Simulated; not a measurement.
```yaml
crystal:
  lattice:
    - [3.26252, 0.00000, 0.00000]
    - [-1.63126, 2.82543, 0.00000]
    - [0.00000, 0.00000, 5.10227]
  atoms:
    - { symbol: Ga, position: [0.33333, 0.66667, 0.99913] }
    - { symbol: Ga, position: [0.66667, 0.33333, 0.49913] }
    - { symbol: N, position: [0.33333, 0.66667, 0.37587] }
    - { symbol: N, position: [0.66667, 0.33333, 0.87587] }
```

Space group P6₃mc; not relaxed (largest force 0.4 eV/Å).

The calculation used an electronic-structure code, DFT PBE, scalar-relativistic, plane waves, PAW.

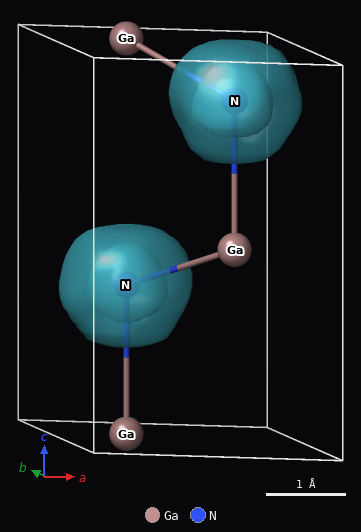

GaN. Isosurface of the ELF at 0.75 (cyan), seen slightly off an axis. Only the valence region is drawn (cores and ρ < 0.01 e/Å³ removed). Sticks mark near contacts.

In a PAW calculation such maps are meaningful between the atoms, not at the nuclei.

Where are the electrons localised?

Answer. The surface consists of two regions wrapped around N (the valence shell of each), counted in one cell of 4 atoms. Any copies at cell faces, edges or corners count once. Along the contacts the grid gives the following. Ga–N (1.92 Å): the ELF peaks at about 0.85 in the valence shell of N, 0.6 Å from its nucleus, and is about 0.50 at the midpoint. Ga–N (1.99 Å): the ELF peaks at about 0.85 in the valence shell of N, 0.7 Å from its nucleus, and is about 0.45 at the midpoint.

Does the calculation make it a metal, or give it a gap?

Answer. It is gapped, with a Kohn–Sham gap of 1.7 eV at the computed k-points (the band edges may lie off the mesh, which would make the gap smaller).

Timing: the PBE single point behind this (4 atoms in its input) took 4.4 s of wall time on one thread of Intel Xeon 6975P-C (Granite Rapids), with a peak memory of 0.43 GiB. The command was `dft run input.yaml --threads 1 --pin off --max-ram 2560MiB --backend cpu --events-out ev --progress --plain --runs-dir out`. The host was shared, and the program was a development build.
